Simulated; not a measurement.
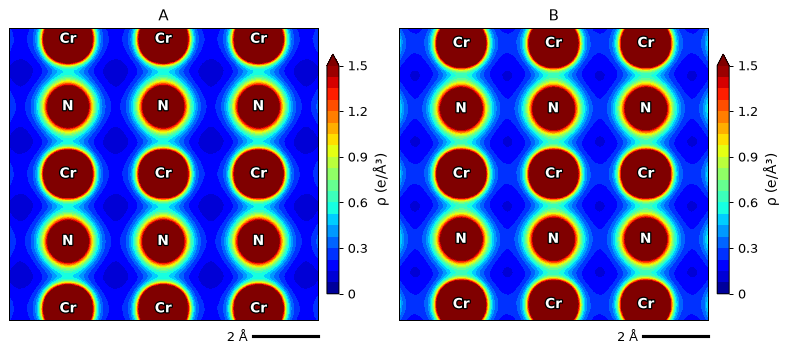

CrN. The valence charge density (pseudo) of two cells that differ in size, on the (011̄) plane of each (indices in the axes of the calculation cell), at one length scale and on one colour scale: A has 8.9 Å³ an atom and B 8.1.

All numbers below come from DFT PBE, scalar-relativistic, plane waves, PAW.

In a PAW calculation such maps are meaningful between the atoms, not at the nuclei.

**What changes from the larger cell to the smaller?**

From the larger cell to the smaller, Cr–N goes from 2.07 to 2.01 Å, and the density at its midpoint from 0.55 to 0.63 e/Å³; the pressure goes from −0.2 to 21 GPa; the largest moment (Cr) goes from 2.1 to 1.6 μB.

Cost: of two timed runs behind this (PBE single point; inputs of 2 atoms), the shorter needed 11 s of wall time and the longer 12 s, on one thread of Arm Neoverse V1. The hosts were shared, so the times are rough. The program was a development build.
